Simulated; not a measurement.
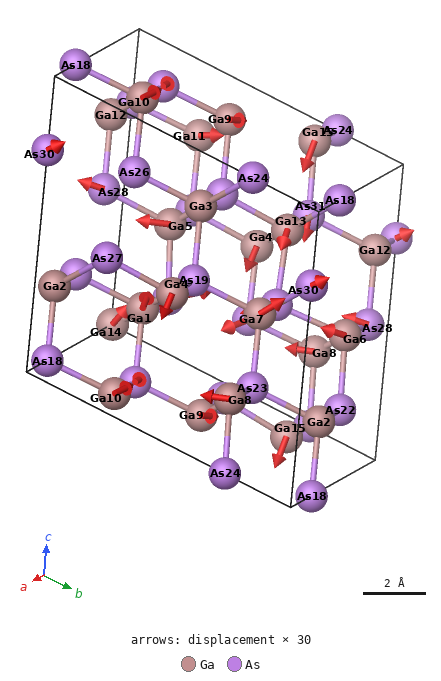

This is a relaxation of a defect cell of composition Ga$_{15}$As$_{16}$ (cell charge −1). The starting structure is drawn; red arrows show the displacements, 30 times their true length.

Style: ball-and-stick. Shown: the cell of the calculation, slightly off an axis.

The calculation used DFT PBEsol, scalar-relativistic, plane waves, PAW. Settings: plane-wave cutoff 420 eV; k-point mesh 2 × 2 × 2; occupations gaussian; smearing width 0.02 eV; mesh shifted by (0.5, 0.5, 0.5); collinear spin; atoms relaxed in a fixed cell; force threshold 0.03 eV/Å; at most 40 steps.

Describe the change and its energy.

Answer. The energy falls by 28.2 meV per cell of the calculation in 8 accepted moves (11 points after the start). Largest force component: 0.17 eV/Å at the start, 0.01 eV/Å at the end. The line search rejected the trial steps at points 5, 7, 9 of the run, counted from 0. The forces were under the threshold at step 2 (counted from 0), but the run went on from there. The atom that moves furthest is an As atom (0.057 Å along [−1 3 2]). Largest moves by element: As 0.057 Å, Ga 0.040 Å. The cell stays as it was. Some distances before and after: As–Ga 2.458 → 2.470 Å, As–Ga 2.462 → 2.450 Å, As–Ga 2.482 → 2.475 Å. The run took 9.6 min on 8 threads of Arm Neoverse V2, with other jobs on the host, peak memory 6.3 GiB.

Limits of the set-up: the cell is charged, on a uniform background, and energies carry no finite-size correction.
